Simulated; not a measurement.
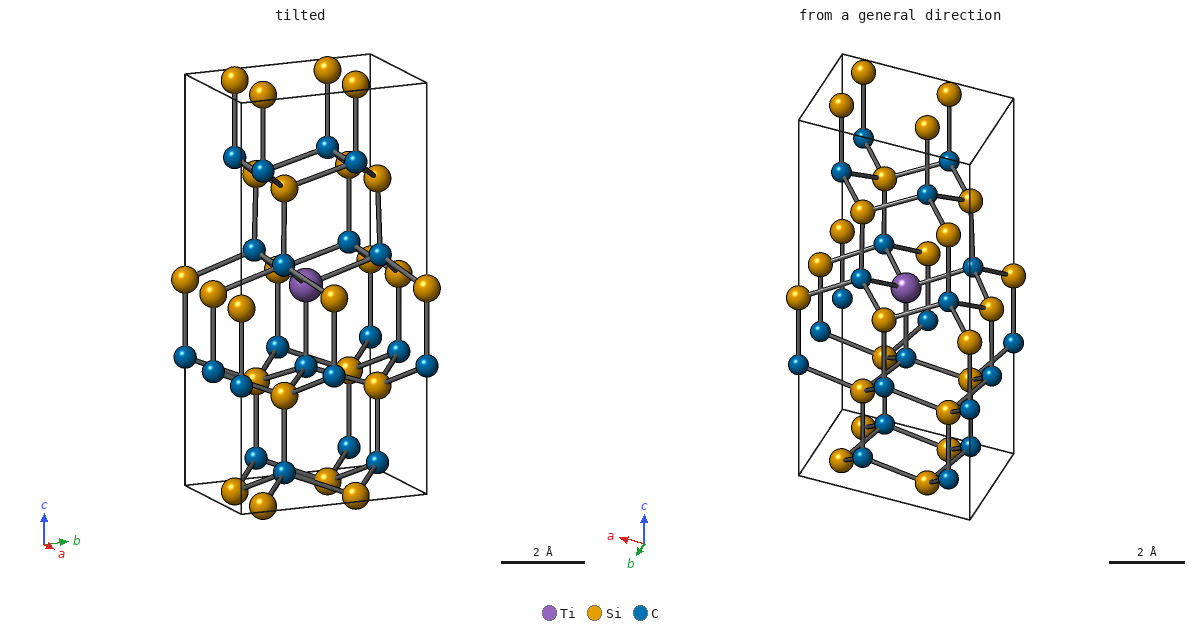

The crystal in a ball-and-stick representation, seen slightly off an axis and from a general direction. The frame is the supercell; atoms at its boundary are shown with their periodic copies. The host is SiC, in a cell of 32 sites, and the cell is neutral.

What kind of defect was put in?

Titanium on a silicon site (a substitutional impurity). It is bonded to four C in a tetrahedral arrangement at about 2.0 Å.

All computed values are from the program, DFT LDA, scalar-relativistic, plane waves, PAW. Settings: wavefunction cutoff 420 eV, k-points on a 2×2×2 grid, Gaussian smearing of 0.01 eV, collinear spins.

Is there a net spin in the supercell?

No net moment in this solution.

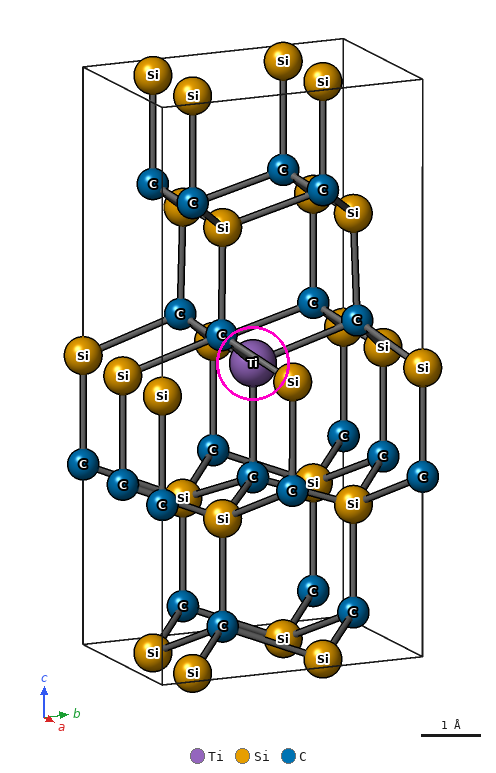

The same cell with a ring at the defect's site.

The atoms were relaxed in the host's cell with DFT LDA, scalar-relativistic, plane waves, PAW.

Cost: the LDA relaxation behind this (32 atoms in its input) took 42 s on 4 threads of Intel Xeon at 2.5 GHz (Skylake/Cascade Lake), with a peak memory of 1.4 GiB. The machine was shared, so the time is rough. The program was a development build.
